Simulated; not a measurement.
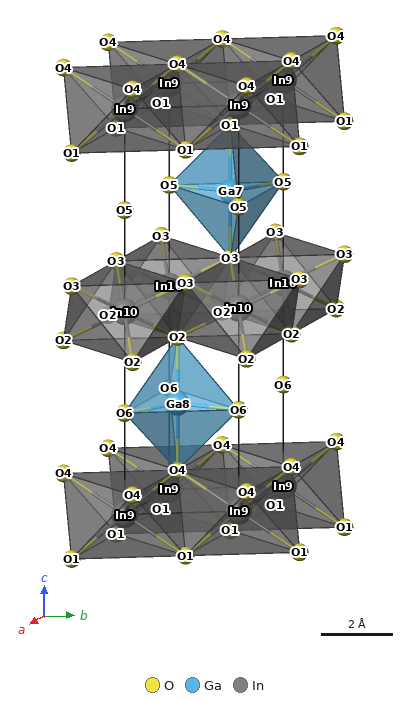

Fig. 1: The structure (polyhedral view of the reduced cell, seen slightly off an axis; polyhedra are completed across the faces of the cell; atoms are numbered from 1 in the order of the input).

# InGaO3: a changed input and its effect

System: InGaO3 (10 atoms in the cell).
Method of run 1: DFT with PBE, PAW plane waves, no spin polarisation.

The structure derives from an entry of the Crystallography Open Database. Text and figures count atoms from 1; the logs count them from 0 in places.

The input, run 1:
```yaml
crystal:
  lattice:
    - [1.640512, 2.841446, 0.0]
    - [-1.640512, 2.841446, 0.0]
    - [0.0, 0.0, 11.933611]
  atoms:
    - { symbol: O, position: [0.3333, 0.3334, 0.0861] }
    - { symbol: O, position: [0.6666, 0.6667, 0.5861] }
    - { symbol: O, position: [0.3333, 0.3334, 0.4139] }
    - { symbol: O, position: [0.6667, 0.6667, 0.9139] }
    - { symbol: O, position: [0.0, 0.0, 0.25] }
    - { symbol: O, position: [0.0, 0.0, 0.75] }
    - { symbol: Ga, position: [0.3333, 0.3334, 0.25] }
    - { symbol: Ga, position: [0.6666, 0.6667, 0.75] }
    - { symbol: In, position: [0.0, 0.0, 0.0] }
    - { symbol: In, position: [0.0, 0.0, 0.5] }
  symmetry: { tolerance: 0.0003 }
kpoints:
  mp_grid: { grid: [6, 6, 2], shift: [0, 0, 0] }
magnetization:
  spin_polarized: false
scf:
  occupations: { method: fermi_dirac }
hamiltonian:
  pseudopotentials: { kind: paw }
  xc: pbe
basis:
  ecutwfc: 420
output:
  forces: true
  stress: true
  eigenvalues: true
  write_density: true
  write_potential: true
  elf: true
  volumetric_format: npy
```

Command:
```bash
dft run input.yaml --threads 1 --pin off --max-ram 2560MiB --backend cpu --events-out ev --progress --plain --runs-dir out
```

Hardware: 1 thread of an Arm (aarch64) CPU, shared host.

Output, shortened to warnings, some set-up lines, iterations and results (run 1):
```
Warning: the atoms were moved onto the symmetric positions of the space group found under crystal.symmetry.tolerance 3.0e-4 (fractional; no operation is sought that the atoms, as they stand in a round, miss by more than twice it, and no atom is moved by as much as it), and the run uses the moved positions. Before a round's move an operation carried an atom to 3.61e-4 Å from where it should land, …
Basis set: ecut = 420 eV, 2199 PW (Γ), exchange–correlation on 48×48×160 points (8 copies of the dense FFT grid, shifted against one another)
Symmetry: 24 space group operations
k-points: 14 of 72
Initial density: superposition of atomic densities (neutral atoms: chi_scale 0, normalization atom), corrected by the library's trained network
[...]
SCF iter   1: F=—  HF=-22168.031896 eV  |F-HF|=—  |Δ(HF+E_count)|=         —  Δρ=1.57e-3  dr2=3.76e-3  ethr=1.77e-3  ⟨swp⟩=6.3  Hψ=2823  notcnv=0  defer=4
SCF iter   2: F=—  HF=-22168.032020 eV  |F-HF|=—  |Δ(HF+E_count)|=   1.23e-4  Δρ=7.89e-4  dr2=8.74e-4  ethr=4.28e-6  ⟨swp⟩=2.0  Hψ=1486  notcnv=0  defer=6
SCF iter   3: F=—  HF=-22168.032223 eV  |F-HF|=—  |Δ(HF+E_count)|=   2.03e-4  Δρ=3.27e-4  dr2=2.20e-4  ethr=9.93e-7  ⟨swp⟩=2.0  Hψ=1200  notcnv=0  defer=6
SCF iter   4: F=—  HF=-22168.032212 eV  |F-HF|=—  |Δ(HF+E_count)|=   1.09e-5  Δρ=9.39e-5  dr2=1.05e-5  ethr=2.50e-7  ⟨swp⟩=2.0  Hψ=1170  notcnv=0  defer=6
SCF iter   5: F=—  HF=-22168.032196 eV  |F-HF|=—  |Δ(HF+E_count)|=   1.62e-5  Δρ=3.87e-5  dr2=1.61e-6  ethr=1.19e-8  ⟨swp⟩=2.8  Hψ=1329  notcnv=0  defer=6
SCF iter   6: F=—  HF=-22168.032196 eV  |F-HF|=—  |Δ(HF+E_count)|=   8.26e-7  Δρ=1.46e-5  dr2=2.29e-7  ethr=1.83e-9  ⟨swp⟩=2.0  Hψ=934  notcnv=0  defer=6
SCF iter   7: F=-22168.032197 eV  HF=-22168.032197 eV  |F-HF|=1.83e-8  |Δ(HF+E_count)|=   1.56e-7  Δρ=4.15e-6  dr2=1.34e-8  ethr=1.14e-10  ⟨swp⟩=12.9  Hψ=5266  notcnv=0
SCF 1 converged in 7 iterations: F = -22168.032197 eV  dr2 = 1.34e-8
SCF converged after 7 iterations
Free energy (F): -22168.032197 eV
Harris-Foulkes:  -22168.032197 eV  (|F-HF|=1.83e-8)
Internal energy: -22168.032174 eV  (E = F + TS)
E sigma→0 (E₀):  -22168.032185 eV
Entropy (-TS):   -0.000022 eV (-0.002 meV/atom)
Fermi energy:    10.488586 eV
--- Per-component energies (eV) ---
  E_band       = 32.712530
  E_kinetic    = 1786.969711
  E_local      = -7303.224972  (includes V_loc(G=0)·N_el)
  E_nonlocal   = 1899.856239
  E_hartree    = 3111.386331
  E_xc         = -1007.907634
  E_vxc        = -876.946848  (∫ρ·V_xc dr)
  E_paw        = -13269.784967  (= ΣΔE_a)
  E_vpaw       = -1696.728851  (= ΣTr[D̂ρ^β])
  E_aug_tail   = 0.014714  (compensation charges beyond the density's cutoff)
  E_ewald      = -7385.341596
  E_smearing   = -0.000022  (= −TS)
  E_closure    = 0.000000  (closes the sum)
  Σ components = -22168.032197   (vs F -22168.032197, Δ=0.00e0)
--- Forces (eV/Å), atoms counted from 1 ---
  atom   1  O     -0.00000000    -0.00000000     0.48702386
  atom   2  O     -0.00000000    -0.00000000     0.48702386
  atom   3  O     -0.00000000    -0.00000000    -0.48702386
  atom   4  O      0.00000000    -0.00000000    -0.48702386
  atom   5  O     -0.00000000     0.00000000    -0.00000000
  atom   6  O      0.00000000     0.00000000     0.00000000
  atom   7  Ga     0.00000000     0.00000000     0.00000000
  atom   8  Ga     0.00000000     0.00000000    -0.00000000
  atom   9  In     0.00000000    -0.00000000     0.00000000
  atom  10  In     0.00000000    -0.00000000     0.00000000
  max |Σ_I F_I| component: 1.11e-16 eV/Å
--- Stress (GPa, compression-positive) ---
       15.860884      -0.000000       0.000000
       -0.000000      15.860884       0.000000
        0.000000       0.000000      12.918811
  P = ⅓ Tr σ = 14.8802 GPa (148.802 kbar)
```

For run 2 the input was changed thus:
```diff
-  occupations: { method: fermi_dirac }
+  occupations: { method: cold, width: 0.15 }
+  initial_density: { chi_scale: 0.0 }
+  xc_grid: 3
```

Predict how the results change.

The free energy of run 2 is 0.01 meV per atom lower, the joint effect of these numerical settings. The SCF takes 9 iterations against 7. The two runs start from different initial densities, which also moves the count.

Output, shortened to warnings, some set-up lines, iterations and results (run 2):
```
Warning: the atoms were moved onto the symmetric positions of the space group found under crystal.symmetry.tolerance 3.0e-4 (fractional; no operation is sought that the atoms, as they stand in a round, miss by more than twice it, and no atom is moved by as much as it), and the run uses the moved positions. Before a round's move an operation carried an atom to 3.61e-4 Å from where it should land, …
Basis set: ecut = 420 eV, 2199 PW (Γ), exchange–correlation on 72×72×240 points (27 copies of the dense FFT grid, shifted against one another)
Symmetry: 24 space group operations
k-points: 14 of 72
Initial density: superposition of atomic densities (chi_scale 0, normalization cell)
[...]
SCF iter   1: F=—  HF=-22177.721109 eV  |F-HF|=—  |Δ(HF+E_count)|=         —  Δρ=1.74e-1  dr2=3.29e1  ethr=3.10e-3  ⟨swp⟩=6.3  Hψ=2717  notcnv=0
SCF iter   2: F=—  HF=-22168.327208 eV  |F-HF|=—  |Δ(HF+E_count)|=    9.39e0  S|Δr|=    0.00e0  Δρ=5.60e-2  dr2=1.65e0  ethr=3.10e-3  ⟨swp⟩=3.0  Hψ=1644  notcnv=0  defer=68
SCF iter   3: F=—  HF=-22168.079434 eV  |F-HF|=—  |Δ(HF+E_count)|=   2.48e-1  S|Δr|=    0.00e0  Δρ=2.93e-2  dr2=5.27e-1  ethr=1.88e-3  ⟨swp⟩=2.0  Hψ=946  notcnv=0  defer=68
SCF iter   4: F=—  HF=-22168.046717 eV  |F-HF|=—  |Δ(HF+E_count)|=   3.27e-2  S|Δr|=    0.00e0  Δρ=5.75e-3  dr2=2.57e-2  ethr=5.99e-4  ⟨swp⟩=2.0  Hψ=1470  notcnv=0  defer=68
SCF iter   5: F=—  HF=-22168.027078 eV  |F-HF|=—  |Δ(HF+E_count)|=   1.96e-2  S|Δr|=    0.00e0  Δρ=2.21e-3  dr2=5.10e-3  ethr=2.92e-5  ⟨swp⟩=2.0  Hψ=1237  notcnv=0  defer=68
SCF iter   6: F=—  HF=-22168.032367 eV  |F-HF|=—  |Δ(HF+E_count)|=   5.29e-3  S|Δr|=    0.00e0  Δρ=5.06e-4  dr2=3.30e-4  ethr=5.79e-6  ⟨swp⟩=2.0  Hψ=1301  notcnv=0  defer=68
SCF iter   7: F=—  HF=-22168.032654 eV  |F-HF|=—  |Δ(HF+E_count)|=   2.87e-4  S|Δr|=    0.00e0  Δρ=1.18e-4  dr2=1.48e-5  ethr=3.75e-7  ⟨swp⟩=2.0  Hψ=1249  notcnv=0  defer=68
SCF iter   8: F=—  HF=-22168.032250 eV  |F-HF|=—  |Δ(HF+E_count)|=   4.04e-4  S|Δr|=    0.00e0  Δρ=3.56e-5  dr2=8.71e-7  ethr=1.68e-8  ⟨swp⟩=2.0  Hψ=1310  notcnv=0  defer=68
SCF iter   9: F=-22168.032251 eV  HF=-22168.032251 eV  |F-HF|=1.67e-8  |Δ(HF+E_count)|=   1.53e-7  S|Δr|=    0.00e0  Δρ=5.60e-6  dr2=2.81e-8  ethr=1.14e-10  ⟨swp⟩=15.1  …
SCF 1 converged in 9 iterations: F = -22168.032251 eV  dr2 = 2.81e-8
SCF converged after 9 iterations
Stability not checked: this state was not tested for a lower state beside it, because cold or Methfessel-Paxton smearing, or corrected tetrahedra, fill the levels in a way that the test cannot read (fill_not_monotonic; see scf.lower_state_search)
Free energy (F): -22168.032251 eV
Harris-Foulkes:  -22168.032251 eV  (|F-HF|=1.67e-8)
Internal energy: -22168.032251 eV  (E = F + TS)
E sigma→0 (E₀):  -22168.032251 eV
Fermi energy:    10.418958 eV
Step filling:    the computed levels leave a gap of 1.9596 eV = 13.1 smearing widths at the electron count; against every level under it full and every level over it empty, smearing changes F+E_penalty+E_count by -3.93e-21 meV and its σ→0 estimate by -6.02e-19 meV
--- Per-component energies (eV) ---
  E_band       = 32.713537
  E_kinetic    = 1786.969336
  E_local      = -7303.222845  (includes V_loc(G=0)·N_el)
  E_nonlocal   = 1899.857651
  E_hartree    = 3111.384578
  E_xc         = -1007.907618
  E_vxc        = -876.946666  (∫ρ·V_xc dr)
  E_paw        = -13269.786471  (= ΣΔE_a)
  E_vpaw       = -1696.727258  (= ΣTr[D̂ρ^β])
  E_aug_tail   = 0.014714  (compensation charges beyond the density's cutoff)
  E_ewald      = -7385.341596
  E_smearing   = 0.000000  (= −TS)
  E_closure    = 0.000000  (closes the sum)
  Σ components = -22168.032251   (vs F -22168.032251, Δ=0.00e0)
--- Forces (eV/Å), atoms counted from 1 ---
  atom   1  O     -0.00000000    -0.00000000     0.48694019
  atom   2  O      0.00000000     0.00000000     0.48694019
  atom   3  O     -0.00000000    -0.00000000    -0.48694019
  atom   4  O      0.00000000     0.00000000    -0.48694019
  atom   5  O     -0.00000000     0.00000000    -0.00000000
  atom   6  O      0.00000000     0.00000000     0.00000000
  atom   7  Ga    -0.00000000     0.00000000    -0.00000000
  atom   8  Ga     0.00000000     0.00000000     0.00000000
  atom   9  In     0.00000000     0.00000000     0.00000000
  atom  10  In     0.00000000    -0.00000000     0.00000000
  max |Σ_I F_I| component: 5.55e-17 eV/Å
--- Stress (GPa, compression-positive) ---
       15.860902      -0.000000       0.000000
       -0.000000      15.860902      -0.000000
        0.000000      -0.000000      12.919069
  P = ⅓ Tr σ = 14.8803 GPa (148.803 kbar)
```

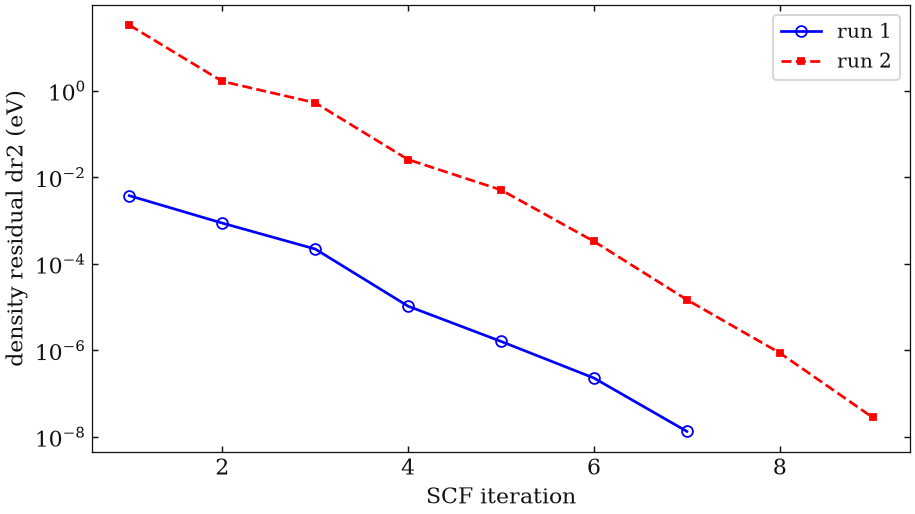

Fig. 2: Convergence of the two runs: density residual dr2 against the SCF iteration. Run 1 takes 7 iterations in all, and run 2 takes 9.

The two runs side by side:

```tsv
quantity	run 1	run 2
outcome	converged	converged
free energy per atom (eV)	−2216.8032	−2216.8032
pressure (GPa)	14.88	14.88
largest force (eV/Å)	0.487	0.487
SCF iterations	7	9
irreducible k-points	14	14
plane waves at Γ	2199	2199
gap on the mesh (eV)	–	1.96
wall time (shared host)	7.5 s	9.8 s
```

For both runs: Warnings: the structure was made exactly symmetric. The cell is under a pressure of 14.9 GPa at this level, so it is not at its volume of zero pressure.
